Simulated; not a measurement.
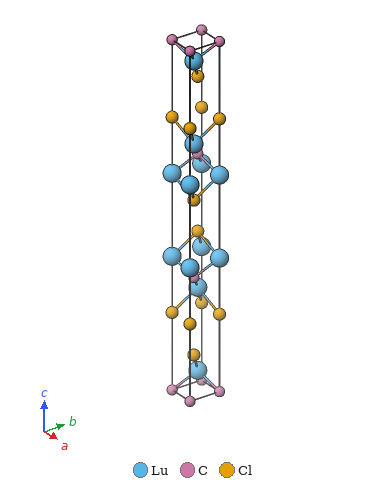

This ball-and-stick model is shown slightly off an axis. The conventional unit cell is outlined; an atom on or near a face, edge or corner is repeated at each equivalent position.

Lu2CCl2, space group R-3m (No. 166), a = 3.547 Å, b = 3.547 Å, c = 26.871 Å, α = 90.00°, β = 90.00°, γ = 120.00°. Origin of the cell: a structure listed in the Materials Project. The cell was then strained or its atoms displaced on purpose. A calculation with the program used it as input.

This one geometry was computed with an electronic-structure code (DFT, plane waves, PAW) at three levels of theory: PBE, HSE06 and r2SCAN.

Question: How does the band gap change with the level of theory?

Answer: PBE: a gap of 0.82 eV, indirect; r2SCAN: a gap of 1.12 eV, indirect; HSE06: a gap of 1.63 eV, indirect.

Question: Collect the results in a table.

Answer:
| level | cutoff (eV) | k-mesh of the run's cell | gap (eV) | pressure (GPa) |
| --- | --- | --- | --- | --- |
| PBE | 420 | 8×8×8 | 0.82 | 4.1 |
| HSE06 | 420 | 6×6×6 | 1.63 | 4.1 |
| r2SCAN | 500 | 8×8×8 | 1.12 | 2.7 |

Gaps are taken on the k-mesh, the band path or extra points of each run.

Wall times with 5 atoms in the input: PBE single point, 5.3 s; r2SCAN single point, 11 s; HSE06 single point, 4.6 min. They ran on 4 threads of Arm Neoverse V1. This isn't a like-for-like benchmark. The hosts were shared with other jobs. The program was a development build.
